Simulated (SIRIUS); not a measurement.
## A series of single points on K$_{2}$Se

System: K$_{2}$Se (Fm-3m, 3 atoms in the cell).
Method: Kohn-Sham DFT of a periodic cell, PBEsol, dojo-sr-pbesol-0.4.1-standard, no spin polarisation (SIRIUS 7.12.0).

The 7 runs differ only in the geometry, by an even scaling of the cell at fixed fractional positions. The structure derives from an entry of the Crystallography Open Database.

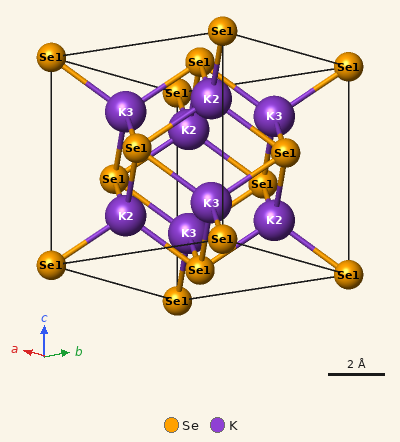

Figure 1. The structure of run 4 (ball-and-stick view of the cell 4 times as large as that of the calculation, set on its symmetry axes, seen at an oblique angle; atoms are numbered from 1 in the order of the input). An atom can appear more than once, as a periodic image.

### Input of run 4
```
{
  "control": {
    "processing_unit": "cpu",
    "verbosity": 2,
    "num_bands_to_print": 26,
    "print_forces": true,
    "print_stress": true
  },
  "parameters": {
    "electronic_structure_method": "pseudopotential",
    "xc_functionals": ["XC_GGA_X_PBE_SOL", "XC_GGA_C_PBE_SOL"],
    "gk_cutoff": 9.3,
    "pw_cutoff": 18.6,
    "ngridk": [6, 6, 6],
    "shiftk": [0, 0, 0],
    "smearing": "fermi_dirac",
    "smearing_width": 0.0018374661,
    "num_bands": 26,
    "num_mag_dims": 0,
    "num_dft_iter": 100,
    "energy_tol": 1e-08,
    "density_tol": 1e-06
  },
  "iterative_solver": {
    "type": "davidson",
    "min_tolerance": 1e-10
  },
  "mixer": {
    "type": "anderson",
    "beta": 0.7,
    "max_history": 8
  },
  "settings": {
    "tol_ne": 1e-10,
    "pseudo_grid_cutoff": 6.5
  },
  "unit_cell": {
    "lattice_vectors": [
      [0.0, 7.252768866314, 7.252768866314],
      [7.252768866314, 0.0, 7.252768866314],
      [7.252768866314, 7.252768866314, 0.0]
    ],
    "atom_coordinate_units": "lattice",
    "atom_types": ["Se", "K"],
    "atom_files": {
      "Se": "Se.json",
      "K": "K.json"
    },
    "atoms": {
      "Se": [
        [0.0, 0.0, 0.0]
      ],
      "K": [
        [0.75, 0.75, 0.75],
        [0.25, 0.25, 0.25]
      ]
    }
  }
}
```

Command:
```bash
upf_to_json Se.upf
upf_to_json K.upf
OMP_NUM_THREADS=4 sirius.scf --input=sirius.json --output=out.json --task=0
```

Lattice vectors (Å) and fractional positions of run 4:
```
   0.000000    3.838000    3.838000
   3.838000    0.000000    3.838000
   3.838000    3.838000    0.000000
Se  0.000000  0.000000  0.000000
K   0.750000  0.750000  0.750000
K   0.250000  0.250000  0.250000
```

Run 6 differs from it as follows:
```diff
-      [0.0, 7.252768866314, 7.252768866314],
-      [7.252768866314, 0.0, 7.252768866314],
-      [7.252768866314, 7.252768866314, 0.0]
+      [0.0, 7.348210980712, 7.348210980712],
+      [7.348210980712, 0.0, 7.348210980712],
+      [7.348210980712, 7.348210980712, 0.0]
```

### Results, with one run withheld

| run | volume per atom (Å³) | free energy per atom, from the lowest run given (meV) | pressure (GPa) | gap on the mesh (eV) |
| --- | --- | --- | --- | --- |
| 1 | 35.428 | 2.58 | 0.67 | 2.19 |
| 2 | 36.182 | 0.38 | 0.26 | 2.14 |
| 3 | 36.936 | 0.00 | −0.10 | 2.10 |
| 4 | 37.690 | 1.25 | −0.43 | 2.06 |
| 5 | 38.444 | 3.96 | −0.72 | 2.02 |
| 6 | 39.197 | ? | ? | ? |
| 7 | 39.951 | 13.15 | −1.22 | 1.94 |

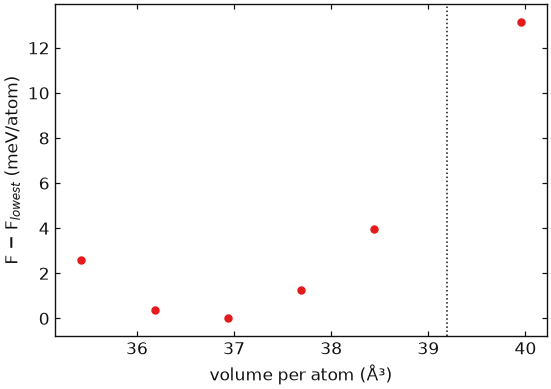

Figure 2. Free energy per atom of the runs given; the dotted line marks run 6.

Fit the runs given and predict run 6.

A cubic polynomial in V^(−2/3) (the Birch–Murnaghan form), fitted to the 6 runs given, misses them by under 0.01 meV per atom. With x = V^(−2/3) − 0.08943 Å⁻², it reads F = 0.57243 − 1178.9 x + 5.4311e+05 x² + 1.2491e+06 x³ (meV per atom). At run 6 it gives 7.97 meV per atom, and the run itself gives 7.97. The slope of the fit gives a pressure −dF/dV of −0.98 GPa there, and the run prints −0.98 GPa. The fit has its minimum at 36.724 Å³ per atom, where V d²F/dV² gives 17.4 GPa: the bulk modulus at this level, since symmetry fixes the shape and the positions. The gap on the mesh goes, without turning, from 2.19 eV in run 1 to 1.94 eV in run 7; run 6 has 1.98 eV. These are gaps of this functional on this mesh, which can miss the band edges; they aren't the measured gap.

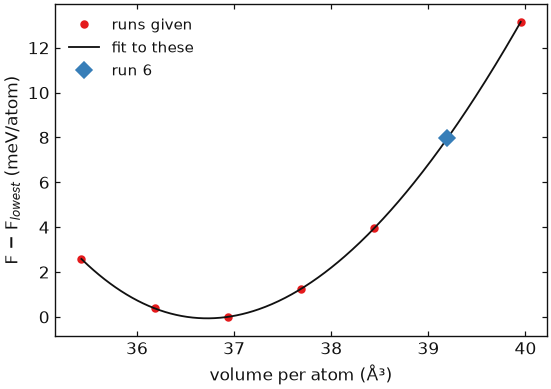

Figure 3. The fit and the withheld run.

### Some lines of the output (run 6)
```
[...]
[find] Total energy                   :    -181.22233196 (Ha),    -362.44466393 (Ry)
[find] Free energy (E-TS)             :    -181.22233196 (Ha),    -362.44466393 (Ry)
[find] band gap (eV)                  :       1.97898888
[find] Efermi                         :       0.13751183
[find] Total energy                   :    -181.22233197 (Ha),    -362.44466393 (Ry)
[find] Free energy (E-TS)             :    -181.22233197 (Ha),    -362.44466393 (Ry)
[find] band gap (eV)                  :       1.97897339
[find] Efermi                         :       0.13751130
[find] band gap (eV)                  :       1.97896663
[find] Efermi                         :       0.13751088
[find] band gap (eV)                  :       1.97897623
[find] Efermi                         :       0.13751091
[find] band gap (eV)                  :       1.97897259
[find] Efermi                         :       0.13751081
```

Timing: 7 timed runs behind this (PBEsol single point; inputs of 3 atoms) took 84 s to 2.1 min of wall time each (median 1.7 min), on 4 threads of Intel Xeon Platinum 8259CL (Skylake/Cascade Lake). The hosts were shared with other jobs, which can slow a run.
